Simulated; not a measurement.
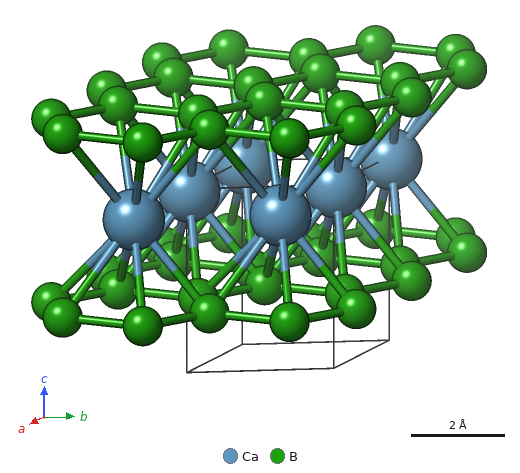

This is the input geometry for a relaxation of a crystal of CaB2 (set up in P1). The picture is a ball-and-stick view of the cell of the calculation, repeated 2 × 2 × 1 with one cell outlined, seen slightly off an axis.

Case: all atoms moved at random, sigma 0.1 Å for each component; relaxed back.

Level of theory: DFT PBE, scalar-relativistic, plane waves, PAW.

Input
```yaml
crystal:
  lattice:
    - [3.219185156, 0.0, 0.0]
    - [-1.609592578, 2.7878961246, 0.0]
    - [0.0, 0.0, 4.071521213]
  atoms:
    - { symbol: Ca, position: [-0.0027738857, 0.0144308546, -0.0139177796] }
    - { symbol: B, position: [0.3169179721, 0.650282703, 0.5102078412] }
    - { symbol: B, position: [0.6858559136, 0.3352864424, 0.5037099384] }
basis:
  ecutwfc: 420
kpoints:
  mp_grid: { grid: [12, 12, 8] }
hamiltonian:
  xc: pbe
scf:
  occupations: { method: gaussian, width: 0.15 }
output:
  forces: true
  stress: true
  eigenvalues: true
relax:
  adjacent_minimum: "off"
  f_tol: 0.01
  max_steps: 80
  cell: { stress_tol: 0.1 }
```

Run as
```bash
dft run input.yaml --threads 1 --pin off --max-ram 2560MiB --backend cpu --events-out ev --progress --plain --runs-dir out
```

Where does the relaxation end?

Answer. The atom that moves furthest relative to the cell is Ca1 (0.077 Å roughly along [0 −1 1]). Largest moves by element: Ca 0.077 Å, B 0.067 Å. The drawn cell changes at constant volume: a 3.219 → 3.220 Å (0.0 %), b 3.219 → 3.221 Å (+0.1 %), c 4.072 → 4.068 Å (−0.1 %). Among the contacts that change: Ca1–B2 2.626 → 2.756 Å, Ca1–B3 2.639 → 2.756 Å, Ca1–B2 (another image) 2.856 → 2.756 Å, B2–B3 1.760 → 1.859 Å. The space group (tolerance 0.01 Å) goes from P1 (No. 1) to P6/mmm (No. 191). The energy falls by 18.7 meV per atom in 5 accepted moves (6 points after the start). The largest force component goes from 0.62 to 0.00048 eV/Å. Pressure: 0.98 GPa at the start and 0.00 GPa at the end. At 1 point the geometry stayed and the basis and grid were re-selected for the new cell (energy shift of less than 0.05 meV per atom at most each time).

The end point in the same view:

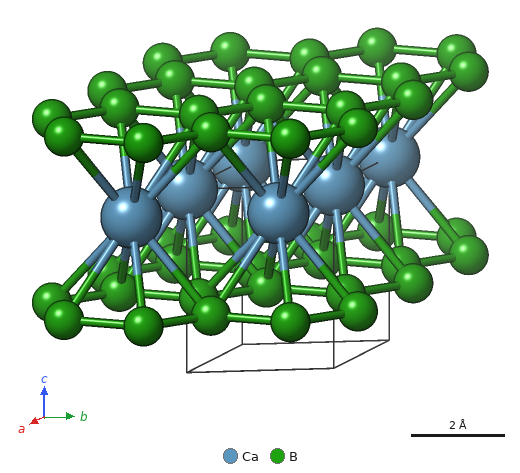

The PBE cell relaxation behind this (3 atoms in its input) took 6.5 min of wall time on one thread of Intel Xeon at 2.5 GHz (Skylake/Cascade Lake), with a peak memory of 0.64 GiB. The host was shared with other jobs. The program was a development build.
